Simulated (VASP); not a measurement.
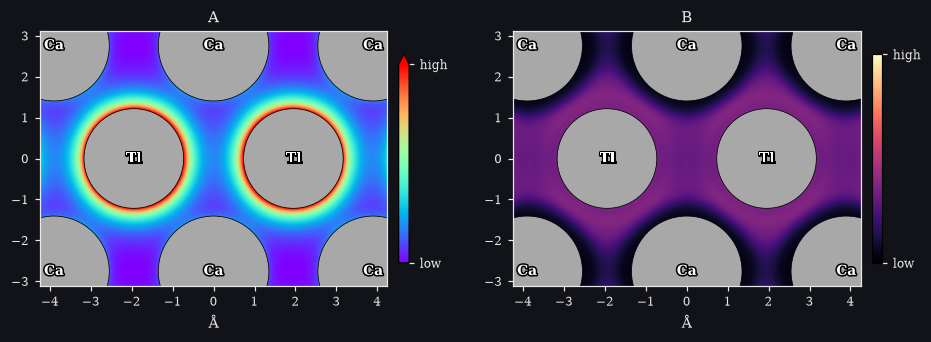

CaTl: 2 fields on the (101̄) plane of the conventional cell, with unlabelled colour scales. Grey discs cover the atomic cores.

Space group Pm-3m.

All numbers below come from Kohn-Sham DFT of a periodic cell, PBE, VASP PAW PBE potentials, recommended in VASP.

The panels show electron localisation function and valence pseudo-density in some order. Assign them.

Panel A: valence pseudo-density. Panel B: electron localisation function. From the grid: Ca–Tl (3.38 Å): the density is about 0.11 e/Å³ at the midpoint, with its minimum of 0.09 e/Å³ about 1.5 Å from Ca; the ELF is about 0.25 at the midpoint and 0.05 at its lowest between the atoms (no localised pair shows between them).

Timing: the PBE single point behind this (2 atoms in its input) took 78 s of wall time on one MPI rank of Intel Xeon Platinum 8259CL (Skylake/Cascade Lake). Launch command: `mpirun -np 1 vasp_std > vasp.out`. The host was shared with other jobs.
